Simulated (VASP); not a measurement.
## SnTe: single-point calculation at one volume of an equation of state

The run: single-point calculation at one volume of an equation of state of SnTe (Pm-3m, 2 atoms in the cell). Method and program: Kohn-Sham DFT of a periodic cell, LDA, VASP PAW LDA potentials, recommended, no spin polarisation (VASP 6.6.1).

The structure derives from a Materials Project entry. Its volume is 1.03 times that of the source entry. It belongs to a series of runs on one base structure; here: grid = ENCUT=500 k=7x7x7 ISMEAR=0 SIGMA=0.05 PREC=Low EDIFF=1e-06 LREAL=False ADDGRID=False LASPH=True; volume scaled by 1.03.

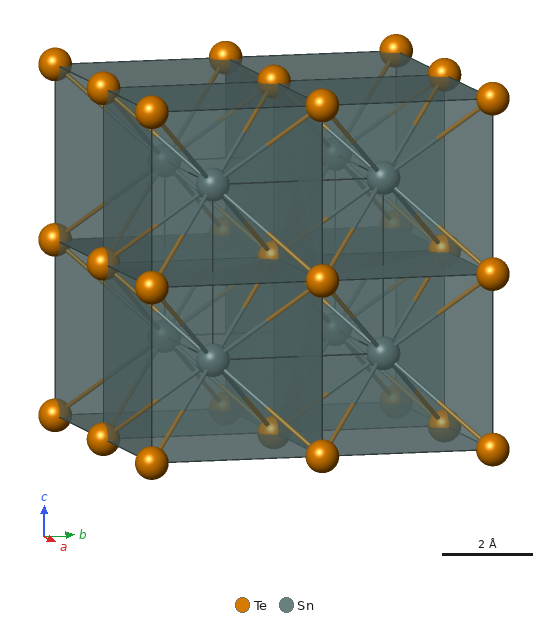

The structure (polyhedral view of the cell of the calculation, seen slightly off an axis; polyhedra are completed across the faces of the cell).

### Key numbers

- outcome: converged
- space group (tolerance 0.01 Å): Pm-3m (221)
- electrons treated: 20
- free energy: −8.2721 eV
- Fermi energy: 6.432 eV
- gap on the k-point mesh: none (metallic)
- pressure: −5.55 GPa
- largest force (length of the vector): under 0.001 eV/Å
- hardware: 1 thread of AMD EPYC (Zen 4), 64 GiB of memory available, shared host
- wall time: 5.3 s
- peak memory: 0.09 GiB

### Notes

Settings noted for this run: grid = ENCUT=500 k=7x7x7 ISMEAR=0 SIGMA=0.05 PREC=Low EDIFF=1e-06 LREAL=False ADDGRID=False LASPH=True; volume scaled by 1.03. The settings depart from the standard set-up of this series, which can bear on the numbers.

### INCAR
```
PREC = Low
ENCUT = 500
EDIFF = 1E-6
ISMEAR = 0
SIGMA = 0.05
LREAL = False
LASPH = True
NELM = 100
ALGO = Normal
ISIF = 2
LWAVE = False
LCHARG = False
GGA = CA
ADDGRID = False
```

### KPOINTS
```
regular mesh
0
Gamma
  7 7 7
```

### POSCAR
```
SnTe
1.0
    3.9433629105      0.0000000000      0.0000000000
    0.0000000000      3.9433629105      0.0000000000
    0.0000000000      0.0000000000      3.9433629105
Te Sn
1 1
Direct
    0.5000000000      0.5000000000      0.5000000000
    0.0000000000      0.0000000000      0.0000000000
```

Run as:
```bash
cat potpaw_LDA.64/Te/POTCAR potpaw_LDA.64/Sn_d/POTCAR > POTCAR
mpirun -np 1 vasp_std > vasp.out
```

### OSZICAR
```
N       E                     dE             d eps       ncg     rms          rms(c)
DAV:   1     0.120825087605E+03    0.12083E+03   -0.97326E+03   578   0.160E+03
DAV:   2     0.224228107943E+01   -0.11858E+03   -0.11697E+03   602   0.375E+02
DAV:   3    -0.809632096016E+01   -0.10339E+02   -0.10118E+02   698   0.976E+01
DAV:   4    -0.837835914296E+01   -0.28204E+00   -0.28183E+00   682   0.177E+01
DAV:   5    -0.838966061139E+01   -0.11301E-01   -0.11301E-01   818   0.336E+00    0.418E+00
DAV:   6    -0.828153768722E+01    0.10812E+00   -0.39333E-01   748   0.430E+00    0.277E+00
DAV:   7    -0.827454474302E+01    0.69929E-02   -0.33050E-02   608   0.110E+00    0.146E+00
DAV:   8    -0.827208699208E+01    0.24578E-02   -0.68285E-03   692   0.492E-01    0.288E-01
DAV:   9    -0.827208903394E+01   -0.20419E-05   -0.32617E-04   692   0.130E-01    0.173E-01
DAV:  10    -0.827209260544E+01   -0.35715E-05   -0.10459E-04   680   0.154E-01    0.550E-02
DAV:  11    -0.827208273199E+01    0.98735E-05   -0.26016E-05   706   0.680E-02    0.463E-03
DAV:  12    -0.827208267299E+01    0.58998E-07   -0.21641E-06   388   0.177E-02
   1 F= -.82720827E+01 E0= -.82694037E+01  d E =-.535796E-02
```

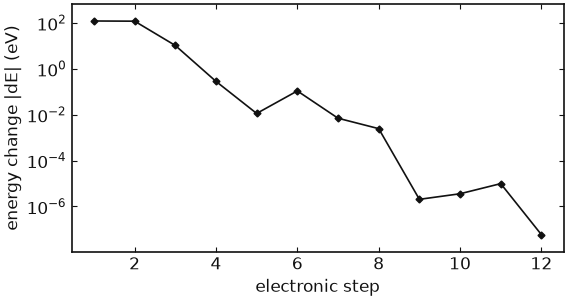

Convergence of the self-consistent field: energy change |dE| against the electronic step. It takes 12 electronic steps. The density is held fixed in the first few steps, and dE rises again when its update begins.

### Parts of OUTCAR
```
PREC = Low
   ENCUT = 500
   EDIFF = 1E-6
   ISMEAR = 0
   LREAL = False
   LASPH = True
   NELM = 100
   ISIF = 2
   GGA = CA

 Found     20 irreducible k-points:

 Following reciprocal coordinates:
            Coordinates               Weight
  0.000000  0.000000  0.000000      1.000000
  0.142857  0.000000  0.000000      6.000000
  0.285714  0.000000  0.000000      6.000000
  0.428571  0.000000  0.000000      6.000000
  0.142857  0.142857  0.000000     12.000000
  0.285714  0.142857  0.000000     24.000000
   k-points           NKPTS =     20   k-points in BZ     NKDIM =     20   number of bands    NBANDS=     14
   number of dos      NEDOS =    301   number of ions     NIONS =      2
   total plane-waves  NPLWV =  13824
   dimension x,y,z NGX =    24 NGY =   24 NGZ =   24
   dimension x,y,z NGXF=    24 NGYF=   24 NGZF=   24
   ions per type =               1   1
   NGX,Y,Z   is equivalent  to a cutoff of  10.12, 10.12, 10.12 a.u.
   NGXF,Y,Z  is equivalent  to a cutoff of  10.12, 10.12, 10.12 a.u.
 SYSTEM =  unknown system
   PREC   = low       normal or accurate (medium, high low for compatibility)
   ISTART =      0    job   : 0-new  1-cont  2-samecut
   ICHARG =      2    charge: 1-file 2-atom 10-const
   ISPIN  =      1    spin polarized calculation?
   LNONCOLLINEAR =      F non collinear calculations
   LSORBIT =      F    spin-orbit coupling
   LASPH  =      T    aspherical Exc in radial PAW
   ENCUT  =  500.0 eV  36.75 Ry    6.06 a.u.   7.19  7.19  7.19*2*pi/ulx,y,z
   NELM   =    100;   NELMIN=  2; NELMDL= -5     # of ELM steps
   EDIFF  = 0.1E-05   stopping-criterion for ELM
   LREAL  =      F    real-space projection
   EDIFFG = 0.1E-04   stopping-criterion for IOM
   NSW    =      0    number of steps for IOM
   IBRION =     -1    ionic relax: 0-MD 1-quasi-New 2-CG
   NFREE  =      0    steps in history (QN), initial steepest desc. (CG)
   ISIF   =      2    stress and relaxation
   ISYM   =      2    0-nonsym 1-usesym 2-fastsym
   POTIM  = 0.5000    time-step for ionic-motion
   TEBEG  =    0.0;   TEEND  =   0.0 temperature during run
   PSTRESS=    0.0 pullay stress
   NELECT =      20.0000    total number of electrons
   NUPDOWN=      -1.0000    fix difference up-down
   EMIN   =  10.00;   EMAX   =-10.00  energy-range for DOS
   EFERMI =   0.00;   METHOD = LEGACY
   ISMEAR =     0;   SIGMA  =   0.05  broadening in eV -4-tet -1-fermi 0-gaus
   EFERMI_NEDOS =   21; number of points for ismear=-14 and -15
   IALGO  =     38    algorithm
   IMIX   =      4    mixing-type and parameters
     AMIX     =   0.40;   BMIX     =  1.00
     AMIX_MAG =   1.60;   BMIX_MAG =  1.00
  volume/ion in A,a.u.               =      30.66       206.90
  Fermi-wavevector in a.u.,A,eV,Ry     =   1.126898  2.129529 17.278037  1.269900
  Thomas-Fermi vector in A             =   2.263582
   LORBIT       =      0    0 simple, 1 ext, 2 COOP (PROOUT), +10 PAW based schemes
   GGA     = CA    functional components
   LHFCALC =     F    Hartree Fock is set to
   AEXX    =    0.0000 exact exchange contribution
   IVDW    =     0    specifies the selected vdW correction
   LEPSILON=     F    determine dielectric tensor
   LRPA    =     F    only Hartree local field effects (RPA)
 non-spin polarized calculation
 Gauss-broadening in eV      SIGMA  =   0.05
  energy-cutoff  :      500.00
  volume of cell :       61.32
 maximum number of plane-waves:      1571
   NGX = 15   NGY = 15   NGZ = 15

 number of electron      19.9999105 magnetization

 Free energy of the ion-electron system (eV)
  ---------------------------------------------------
  ext. energy  EPLUGINS =         0.00000000
  ---------------------------------------------------
  free energy    TOTEN  =        -8.27208267 eV

  energy without entropy =       -8.26672472  energy(sigma->0) =       -8.26940369

 E-fermi :   6.4318     XC(G=0):  -9.9611     alpha+bet :-11.7488

 val. band max:        6.4226982786   @ k =   0.4286   0.2857   0.2857
 cond. band min:       6.4354260617   @ k =   0.4286   0.2857   0.0000
 fundamental gap:      0.0127277831
 Fermi energy:         6.4317602015

 k-point     1 :       0.0000    0.0000    0.0000
  band No.  band energies     occupation
      1     -15.0087      2.00000
      2     -15.0087      2.00000
      3     -14.9762      2.00000
      4     -14.9762      2.00000
      5     -14.9762      2.00000
      6      -5.6801      2.00000
      7       0.9719      2.00000
      8       4.8112      2.00000
      9       4.8112      2.00000
     10       4.8112      2.00000
     11      10.1697      0.00000
     12      10.1697      0.00000
     13      11.5379      0.00000
     14      11.5379      0.00000

 k-point     2 :       0.1429    0.0000    0.0000
  band No.  band energies     occupation
      1     -15.0085      2.00000
      2     -15.0031      2.00000
      3     -14.9780      2.00000
      4     -14.9780      2.00000
      5     -14.9761      2.00000
      6      -5.5309      2.00000
      7       0.5263      2.00000
      8       4.7681      2.00000
      9       4.9890      2.00000
     10       4.9890      2.00000
     11      10.3407      0.00000
     12      10.3551      0.00000
     13      11.0201      0.00000
     14      11.0201      0.00000

 k-point     3 :       0.2857    0.0000    0.0000
  band No.  band energies     occupation
      1     -15.0080      2.00000
      2     -14.9905      2.00000
      3     -14.9821      2.00000
      4     -14.9821      2.00000
      5     -14.9758      2.00000
      6      -5.1250      2.00000
      7      -0.5080      2.00000
      8       5.0580      2.00000
      9       5.4851      2.00000
     10       5.4851      2.00000
     11       8.7447      0.00000
     12       9.8511      0.00000
     13       9.8511      0.00000
     14      10.8501      0.00000

 k-point     4 :       0.4286    0.0000    0.0000
  band No.  band energies     occupation
      1     -15.0076      2.00000
      2     -14.9853      2.00000
      3     -14.9853      2.00000
      4     -14.9805      2.00000
      5     -14.9756      2.00000
      6      -4.6685      2.00000
      7      -1.4158      2.00000
      8       5.8631      2.00000
      9       6.0921      2.00000
     10       6.0921      2.00000
     11       7.1470      0.00000
     12       8.7818      0.00000
     13       8.7818      0.00000
     14      11.6515      0.00000

 k-point     5 :       0.1429    0.1429    0.0000
  band No.  band energies     occupation
      1     -15.0056      2.00000
      2     -15.0002      2.00000
      3     -14.9800      2.00000
      4     -14.9780      2.00000
      5     -14.9777      2.00000
      6      -5.3845      2.00000
      7       0.2936      2.00000
      8       3.9631      2.00000
      9       5.1595      2.00000
     10       5.7527      2.00000
     11       9.2514      0.00000
     12      10.6995      0.00000
     13      10.9310      0.00000
     14      11.0909      0.00000

 k-point     6 :       0.2857    0.1429    0.0000
  band No.  band energies     occupation
      1     -15.0041      2.00000
      2     -14.9885      2.00000
      3     -14.9844      2.00000
      4     -14.9818      2.00000
      5     -14.9775      2.00000
      6      -4.9888      2.00000
      7      -0.4547      2.00000
      8       3.7542      2.00000
      9       5.6307      2.00000
     10       6.3199      1.99844
     11       7.7311      0.00000
     12       9.8200      0.00000
     13      10.3732      0.00000
     14      11.7485      0.00000

 [... further k-points ...]

------------------------ aborting loop because EDIFF is reached ----------------------------------------

  FORCE on cell =-STRESS in cart. coord.  units (eV):
  Direction    XX          YY          ZZ          XY          YZ          ZX
  --------------------------------------------------------------------------------------
  -------------------------------------------------------------------------------------
  Total       -2.1248801     -2.1248801     -2.1248801      0.0000000      0.0000000     -0.0000000
  in kB      -55.5194018    -55.5194018    -55.5194018      0.0000000      0.0000000     -0.0000000
  external PRESSURE =     -55.5194018 kB  Pullay stress =       0.0000000 kB

 VOLUME and BASIS-vectors are now :
 -----------------------------------------------------------------------------
  energy-cutoff  :      500.00
  volume of cell :       61.32
      direct lattice vectors                 reciprocal lattice vectors
     3.943362910  0.000000000  0.000000000     0.253590659  0.000000000  0.000000000
     0.000000000  3.943362910  0.000000000     0.000000000  0.253590659  0.000000000
     0.000000000  0.000000000  3.943362910     0.000000000  0.000000000  0.253590659

 POSITION                                       TOTAL-FORCE (eV/Angst)
 -----------------------------------------------------------------------------------
      1.97168      1.97168      1.97168         0.000000      0.000000      0.000000
      0.00000      0.00000      0.00000         0.000000      0.000000      0.000000
 -----------------------------------------------------------------------------------
    total drift:                               -0.000000      0.000000     -0.000000

  FREE ENERGIE OF THE ION-ELECTRON SYSTEM (eV)
  ---------------------------------------------------
  free  energy   TOTEN  =        -8.2720826730 eV

  energy  without entropy=       -8.2667247162  energy(sigma->0) =       -8.26940369
```

### CONTCAR
```
SnTe
   1.00000000000000
     3.9433629104999999    0.0000000000000000    0.0000000000000000
     0.0000000000000000    3.9433629104999999    0.0000000000000000
     0.0000000000000000    0.0000000000000000    3.9433629104999999
  Te              Sn
     1     1
Direct
     0.5000000000000000    0.5000000000000000    0.5000000000000000
     0.0000000000000000    0.0000000000000000    0.0000000000000000

  0.00000000E+00  0.00000000E+00  0.00000000E+00
  0.00000000E+00  0.00000000E+00  0.00000000E+00
```
